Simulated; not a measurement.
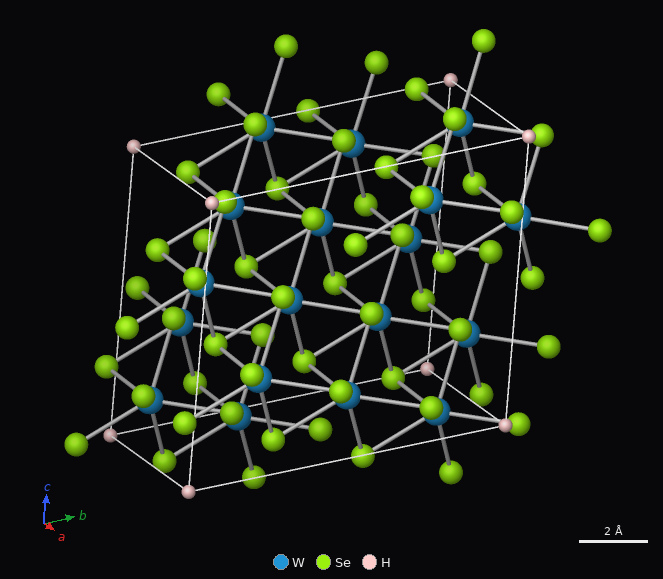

View slightly off an axis, drawn as a ball-and-stick model. The wireframe shows the simulation cell. Some neighbours outside the box are added.

Notes on the structure:

- The solid is HW$_{12}$Se$_{24}$.
- All rotations and mirrors are lost; the group is P1.
- With Z = 1, the cell contains 1 H, 12 W, 24 Se.
- The neighbours of W are six Se in a trigonal prismatic arrangement at about 2.5 to 2.6 Å. The neighbours of Se are three W in a trigonal pyramidal arrangement at about 2.5 to 2.6 Å. Some metal-metal contacts may not be counted.
- The contacts within bonding distance build WSe2 layers parallel to (111); H atoms get no bond from the drawing's distance rule.

The model was built from a structure listed in the Materials Project, repeated into a supercell with a point defect put in. The atoms were relaxed in a fixed cell with DFT PBE+D3(BJ), scalar-relativistic, plane waves, PAW.

The PBE+D3(BJ) relaxation behind this (37 atoms in its input) took 3.1 min of wall time on 4 threads of AMD EPYC 9R45 (Zen 5), with a peak memory of 4.8 GiB. The host was shared with other jobs. The program was a development build.
